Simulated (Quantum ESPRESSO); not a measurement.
# Energy of LiBe along an even scaling of the cell

System: LiBe (P2₁/m, 4 atoms in the cell).
Method: Kohn-Sham DFT of a periodic cell, PBE, SSSP 1.3 efficiency PBE, no spin polarisation (Quantum ESPRESSO 7.5).

The 7 runs differ only in the geometry, by an even scaling of the cell at fixed fractional positions. The structure derives from a Materials Project entry.

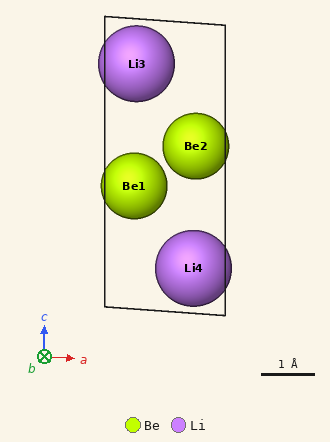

Figure 1. The structure of run 4 (spheres-only view of the cell of the calculation, along the b axis; atoms are numbered from 1 in the order of the input).

### Input of run 4
```
&CONTROL
  calculation = 'scf'
  prefix = 'pwscf'
  outdir = './tmp'
  pseudo_dir = './pseudo'
  tprnfor = .true.
  tstress = .true.
  disk_io = 'nowf'
/
&SYSTEM
  ibrav = 0
  nat = 4
  ntyp = 2
  ecutwfc = 55
  ecutrho = 440
  nbnd = 13
  occupations = 'smearing'
  smearing = 'fd'
  degauss = 0.00367493
/
&ELECTRONS
  conv_thr = 8d-10
  electron_maxstep = 120
  mixing_beta = 0.5
/
ATOMIC_SPECIES
Be     9.0122 be_pbe_v1.4.uspp.F.UPF
Li     6.9400 li_pbe_v1.4.uspp.F.UPF
CELL_PARAMETERS angstrom
   2.2959861536    0.0000000000    0.0000000000
   0.0000000000    3.6127729800    0.0000000000
  -0.4017425219    0.0000000000    5.5135259934
ATOMIC_POSITIONS crystal
Be     0.2435819200    0.7500000000    0.4238283600
Be     0.7564180800    0.2500000000    0.5761716400
Li     0.2631524400    0.7500000000    0.8451422600
Li     0.7368475600    0.2500000000    0.1548577400
K_POINTS automatic
11 7 5 0 0 0
```

Command:
```bash
OMP_NUM_THREADS=1 pw.x -in pw.in > pw.out
```

Lattice vectors (Å) and fractional positions of run 4:
```
   2.295986    0.000000    0.000000
   0.000000    3.612773    0.000000
  -0.401743    0.000000    5.513526
Be  0.243582  0.750000  0.423828
Be  0.756418  0.250000  0.576172
Li  0.263152  0.750000  0.845142
Li  0.736848  0.250000  0.154858
```

Run 3 differs from it as follows:
```diff
-   2.2959861536    0.0000000000    0.0000000000
-   0.0000000000    3.6127729800    0.0000000000
-  -0.4017425219    0.0000000000    5.5135259934
+   2.2805763863    0.0000000000    0.0000000000
+   0.0000000000    3.5885254509    0.0000000000
+  -0.3990461821    0.0000000000    5.4765213483
```

### Results, with one run withheld

| run | volume per atom (Å³) | free energy per atom, from the lowest run given (meV) | pressure (GPa) |
| --- | --- | --- | --- |
| 1 | 10.747 | 7.17 | 3.52 |
| 2 | 10.976 | 3.07 | 2.23 |
| 3 | 11.205 | ? | ? |
| 4 | 11.434 | 0.00 | −0.02 |
| 5 | 11.662 | 0.75 | −1.01 |
| 6 | 11.891 | 2.85 | −1.92 |
| 7 | 12.120 | 6.18 | −2.75 |

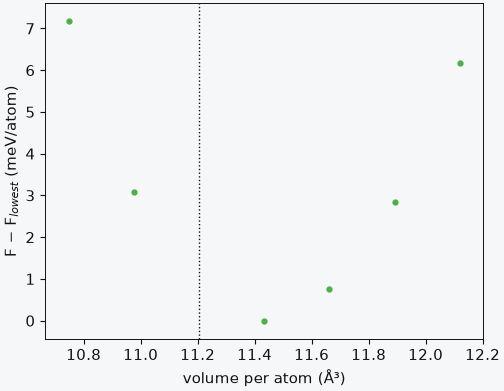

Figure 2. Free energy per atom of the runs given; the dotted line marks run 3.

Fit the runs given and predict run 3.

A cubic polynomial in V^(−2/3) (the Birch–Murnaghan form), fitted to the 6 runs given, misses them by under 0.01 meV per atom. With x = V^(−2/3) − 0.19680 Å⁻², it reads F = 0.012595 − 62.839 x + 1.0679e+05 x² − 1.52e+05 x³ (meV per atom). At run 3 it gives 0.73 meV per atom, and the run itself gives 0.73. The slope of the fit gives a pressure −dF/dV of 1.05 GPa there, and the run prints 1.05 GPa. The fit has its minimum at 11.428 Å³ per atom, where V d²F/dV² gives 51.6 GPa. Cell shape and fractional positions are held, so this is the stiffness under even scaling; the relaxed bulk modulus wasn't computed.

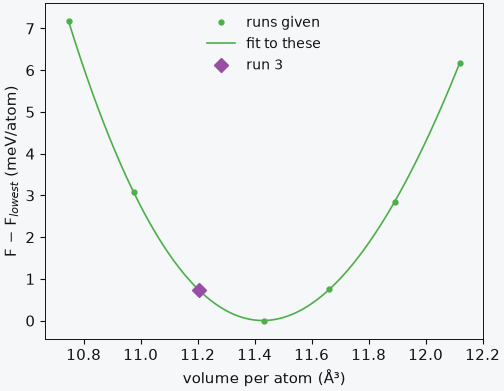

Figure 3. The fit and the withheld run.

### Some lines of the output (run 3)
```
[...]
     number of k points=   112  Fermi-Dirac smearing, width (Ry)=  0.0037
     total energy              =     -85.34974046 Ry
     total energy              =     -85.37746190 Ry
     total energy              =     -85.38835074 Ry
     total energy              =     -85.39023020 Ry
     total energy              =     -85.39039654 Ry
     total energy              =     -85.39039662 Ry
     total energy              =     -85.39039699 Ry
     total energy              =     -85.39039702 Ry
     the Fermi energy is     4.1709 ev
!    total energy              =     -85.39039702 Ry
     The total energy is F=E-TS. E is the sum of the following terms:
     Computing stress (Cartesian axis) and pressure
          total   stress  (Ry/bohr**3)                   (kbar)     P=       10.54
```

Time and hardware: 7 timed runs behind this (PBE single point; inputs of 4 atoms) needed 28 to 30 s of wall time each (median 28 s), on one thread of AMD EPYC 9R14 (Zen 4). The hosts were shared, so the times are rough.
